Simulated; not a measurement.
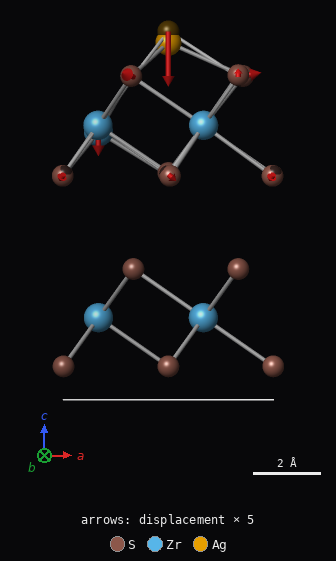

This is a constrained relaxation of a slab of composition Zr$_{8}$AgS$_{16}$ (cut from the P-3m1 phase). The starting structure is drawn faded, the final one solid; red arrows show the displacements, 5 times their true length.

A ball-and-stick model of the cell of the calculation, outlined in the plane, without the vacuum (origin shifted), seen along the b axis.

Case: Ag put at a hollow S-S-S site. The slab is the (0 0 1) face of ZrS2 with Ag on it. 12 atoms are held fixed.

The calculation used DFT PBE+D3(BJ), scalar-relativistic, plane waves, PAW.

Input
```yaml
crystal:
  lattice:
    - [7.2700394062, 0.0, 0.0]
    - [-3.6350197031, 6.2960388123, 0.0]
    - [0.0, 0.0, 27.644154195]
  atoms:
    - { symbol: S, position: [0.3333333333, 0.1666666667, 0.3074791126] }
    - { symbol: S, position: [0.3333333333, 0.6666666667, 0.3074791126] }
    - { symbol: S, position: [0.8333333333, 0.1666666667, 0.3074791126] }
    - { symbol: S, position: [0.8333333333, 0.6666666667, 0.3074791126] }
    - { symbol: Zr, position: [0.0, 0.0, 0.3603186523] }
    - { symbol: Zr, position: [0.0, 0.5, 0.3603186523] }
    - { symbol: Zr, position: [0.5, 0.0, 0.3603186523] }
    - { symbol: Zr, position: [0.5, 0.5, 0.3603186523] }
    - { symbol: S, position: [0.1666666667, 0.3333333333, 0.413158192] }
    - { symbol: S, position: [0.1666666667, 0.8333333333, 0.413158192] }
    - { symbol: S, position: [0.6666666667, 0.3333333333, 0.413158192] }
    - { symbol: S, position: [0.6666666667, 0.8333333333, 0.413158192] }
    - { symbol: S, position: [0.3333333333, 0.1666666667, 0.5157880495] }
    - { symbol: S, position: [0.3333333333, 0.6666666667, 0.5157880495] }
    - { symbol: S, position: [0.8333333333, 0.1666666667, 0.5157880495] }
    - { symbol: S, position: [0.8333333333, 0.6666666667, 0.5157880495] }
    - { symbol: Zr, position: [0.0, 0.0, 0.5686836702] }
    - { symbol: Zr, position: [0.0, 0.5, 0.5686836702] }
    - { symbol: Zr, position: [0.5, 0.0, 0.5686836702] }
    - { symbol: Zr, position: [0.5, 0.5, 0.5686836702] }
    - { symbol: S, position: [0.1666666667, 0.3333333333, 0.6217529386] }
    - { symbol: S, position: [0.1666666667, 0.8333333333, 0.6217529386] }
    - { symbol: S, position: [0.6666666667, 0.3333333333, 0.6217529386] }
    - { symbol: S, position: [0.6666666667, 0.8333333333, 0.6217529386] }
    - { symbol: Ag, position: [0.3333333333, 0.6666666667, 0.6709495966], spin: 1.0 }
basis:
  ecutwfc: 420
kpoints:
  mp_grid: { grid: [6, 6, 1] }
hamiltonian:
  xc: pbe
  dispersion: d3bj
scf:
  occupations: { method: gaussian, width: 0.05 }
output:
  forces: true
  eigenvalues: true
  populations: true
magnetization:
  spin_polarized: true
relax:
  adjacent_minimum: "off"
  f_tol: 0.03
  max_steps: 70
  constraints: [{ sites: [0, 1, 2, 3, 4, 5, 6, 7, 8, 9, 10, 11] }]
efield:
  axis: 3
  dipole_correction: true
  ramp_width: 0.04
```

Command:
```bash
dft run input.yaml --threads 4 --pin off --max-ram 10240MiB --backend cpu --events-out ev --progress --plain --runs-dir out
```

Question: Which element moves most?

Answer: Silver: up to 0.33 Å, against 0.18 Å for zirconium.

Question: Describe the change and its energy.

Answer: The energy falls by 0.191 eV per cell of the calculation in 6 accepted moves (7 points after the start). The largest force component goes from 0.64 to 0.026 eV/Å. 1 step only repeated the SCF at the same geometry. Ag25 moves most: 0.33 Å along the normal (−c). Largest moves by element: Ag 0.33 Å, Zr 0.18 Å, S 0.14 Å. The lattice vectors keep their values. Near-neighbour distances that change, for instance: Zr18–S21 2.561 → 2.634 Å, S21–Ag25 2.501 → 2.452 Å, S13–Zr17 2.558 → 2.519 Å, Zr17–S21 2.561 → 2.579 Å. Bond angles that change, for instance: Zr17–S24–Ag25 178.0° → 163.6°, S21–Ag25–S22 93.2° → 104.5°, S13–Zr17–S24 179.9° → 171.0°. The program noted that the starting moments weren't kept.

Limits of the set-up: the periodic images lie only 7.3 Å apart, so the values are limited by the cell's size.

Cost: the PBE+D3(BJ) relaxation behind this (25 atoms in its input) needed 5.4 min of wall time on 4 threads of Intel Xeon 6975P-C (Granite Rapids), with a peak memory of 4.3 GiB. The host was shared, so the time is rough. The program was a development build.
